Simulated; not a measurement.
Consider Ge₁₆H₁₄C₃O (slab).

Input file:

```
crystal:
  lattice:
    - [8.0601468051, 0.0, 0.0]
    - [-4.0300734025, 6.9802918914, 0.0]
    - [0.0, 0.0, 28.9531764426]
  atoms:
    - { symbol: Ge, position: [0.6666666667, 0.3333333333, 0.3291521405] }
    - { symbol: Ge, position: [0.6666666667, 0.8333333333, 0.3291521405] }
    - { symbol: Ge, position: [0.1666666667, 0.3333333333, 0.3291521405] }
    - { symbol: Ge, position: [0.1666666667, 0.8333333333, 0.3291521405] }
    - { symbol: Ge, position: [0.5, 0.5, 0.3575647497] }
    - { symbol: Ge, position: [0.5, 0.0, 0.3575647497] }
    - { symbol: Ge, position: [0.0, 0.5, 0.3575647497] }
    - { symbol: Ge, position: [0.0, 0.0, 0.3575647497] }
    - { symbol: Ge, position: [0.0, 0.5, 0.4421294494] }
    - { symbol: Ge, position: [0.0, 0.0, 0.4421294494] }
    - { symbol: Ge, position: [0.5, 0.5, 0.4421294494] }
    - { symbol: Ge, position: [0.5, 0.0, 0.4421294494] }
    - { symbol: Ge, position: [0.8333333333, 0.6666666667, 0.4693027454] }
    - { symbol: Ge, position: [0.8333333333, 0.1666666667, 0.4693027454] }
    - { symbol: Ge, position: [0.3333333333, 0.6666666667, 0.4693027454] }
    - { symbol: Ge, position: [0.3333333333, 0.1666666667, 0.4693027454] }
    - { symbol: H, position: [0.6666666667, 0.3333333333, 0.2754791351] }
    - { symbol: H, position: [0.6666666667, 0.8333333333, 0.2754791351] }
    - { symbol: H, position: [0.1666666667, 0.3333333333, 0.2754791351] }
    - { symbol: H, position: [0.1666666667, 0.8333333333, 0.2754791351] }
    - { symbol: H, position: [0.8333333333, 0.6666666667, 0.5230265631] }
    - { symbol: H, position: [0.8333333333, 0.1666666667, 0.5230265631] }
    - { symbol: H, position: [0.3333333333, 0.6666666667, 0.5230265631] }
    - { symbol: H, position: [0.3333333333, 0.1666666667, 0.5230265631] }
    - { symbol: C, position: [0.6242964667, 0.5153390763, 0.5959304811] }
    - { symbol: C, position: [0.5559550384, 0.4122034287, 0.6411483177] }
    - { symbol: C, position: [0.6242964667, 0.5153390763, 0.6863661542] }
    - { symbol: O, position: [0.4420296754, 0.240274782, 0.6411483177] }
    - { symbol: H, position: [0.6965893143, 0.452202509, 0.575870506] }
    - { symbol: H, position: [0.7269031713, 0.6701954175, 0.6011043521] }
    - { symbol: H, position: [0.5, 0.5, 0.575870506] }
    - { symbol: H, position: [0.5, 0.5, 0.7064261294] }
    - { symbol: H, position: [0.6965893143, 0.452202509, 0.7064261294] }
    - { symbol: H, position: [0.7269031713, 0.6701954175, 0.6811922832] }
basis:
  ecutwfc: 420
kpoints:
  mp_grid: { grid: [3, 3, 1] }
hamiltonian:
  xc: pbe
  dispersion: d3bj
scf:
  occupations: { method: gaussian, width: 0.1 }
output:
  forces: true
  eigenvalues: true
  write_density: true
  write_potential: true
  elf: true
  volumetric_format: npy
relax:
  adjacent_minimum: "off"
  f_tol: 0.04
  max_steps: 100
  constraints: [{ sites: [0, 1, 2, 3, 4, 5, 6, 7] }]
efield:
  axis: 3
  dipole_correction: true
  ramp_width: 0.04
```

Command:

```sh
dft run input.yaml --threads 4 --pin off --max-ram 10240MiB --backend cpu --events-out ev --progress --plain --runs-dir out
```

The fields are those of the run's last geometry, not of the input's.

All numbers below come from an electronic-structure code, DFT PBE+D3(BJ), scalar-relativistic, plane waves, PAW.

Question: Predict the valence pseudo-density and electron localisation function between the atoms.

Answer: Ge–H (1.55 Å): ρ at the midpoint is about 0.96 e/Å³; the ELF climbs to about 1 towards the hydrogen.
Ge–Ge (2.44 Å): ρ at the midpoint is about 0.51 e/Å³; the ELF peaks at about 0.80 between the atoms: a covalent bond.

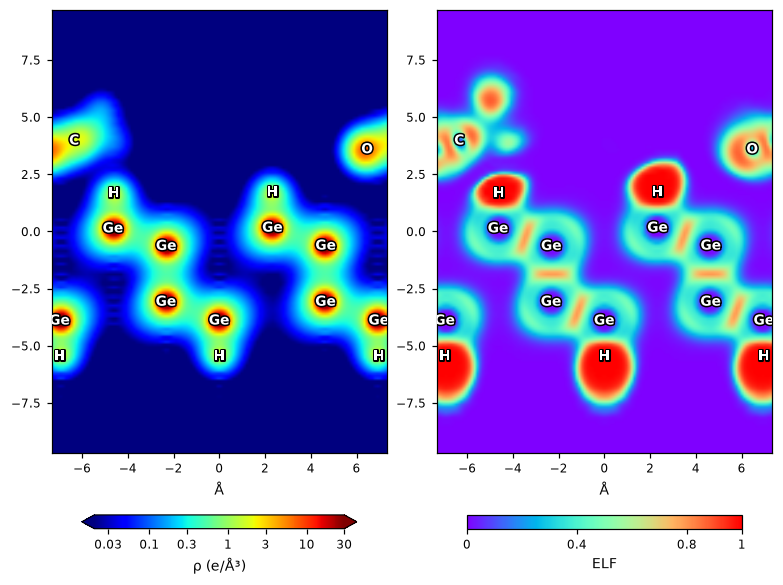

Computed valence pseudo-density and electron localisation function on the (110) plane of the calculation cell, a cut from vacuum to vacuum, in this order. Atoms just off the plane (C, 0.9 Å away) can leave unmarked features too.

The density is the valence pseudo-density of a PAW calculation; it isn't the true density close to the nuclei.

Run time: the PBE+D3(BJ) relaxation behind this (34 atoms in its input) needed 90 min of wall time on 4 threads of Intel Xeon at 2.5 GHz (Skylake/Cascade Lake), with a peak memory of 5 GiB. The host was shared, so the time is rough. The program was a development build.
